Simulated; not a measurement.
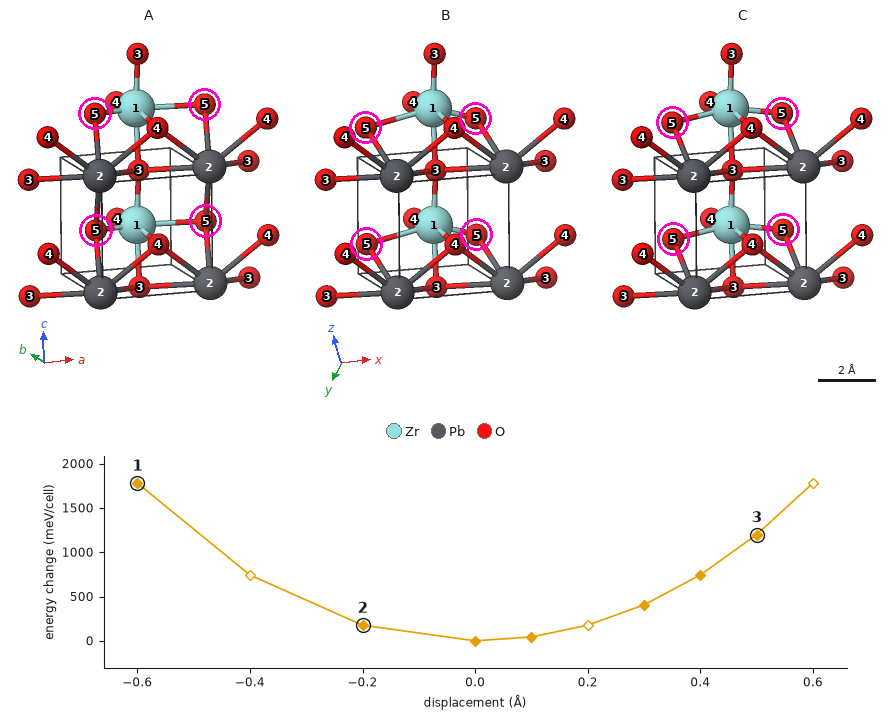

A scan of a crystal of ZrPbO3 (Amm2): O5 (one in each cell of 5 atoms) is moved along Cartesian [1 -1 0], all else fixed. The frames are shuffled; the numbered points of the plot belong to them. Hollow markers are points alike by symmetry, not computed again. A ball-and-stick model of the cell of the calculation, repeated 1 × 1 × 2 with one cell outlined, seen slightly off an axis. The ringed atoms are those of the scanned coordinate.

Computed with DFT PBEsol, scalar-relativistic, plane waves, PAW. (plane-wave cutoff 420 eV; k-point mesh 6 × 6 × 6; occupations gaussian; smearing width 0.05 eV; no spin polarisation). Energies (free energies at the smearing named) are counted from the relaxed crystal.

**Which frame belongs to which numbered point?**

Point 1 is frame B (the displacement −0.60 Å, 1780 meV/cell); 2 is frame C (the displacement −0.20 Å, 176 meV/cell); 3 is frame A (the displacement 0.50 Å, 1198 meV/cell). The lowest computed point lies at the displacement 0.00 Å (0 meV/cell). At the ends of the scan the energy is 1780 meV/cell (−0.60 Å) and 1780 meV/cell (0.60 Å). The curvature at zero is about 8.8 eV/Å². The well is symmetric. At the highest point the shortest interatomic distance is 1.71 Å, against 2.01 Å in the reference. The distortion takes the space group from Amm2 to P1.

Cost: 7 of the runs behind this (PBEsol single point; inputs of 5 atoms) needed 12 to 26 s of wall time each (median 18 s), on one thread of Arm Neoverse V2. Launch command: `dft run input.yaml --threads 1 --pin off --max-ram 2560MiB --backend cpu --events-out ev --progress --plain --runs-dir out`. The hosts were shared, so the times are rough. The program was a development build.
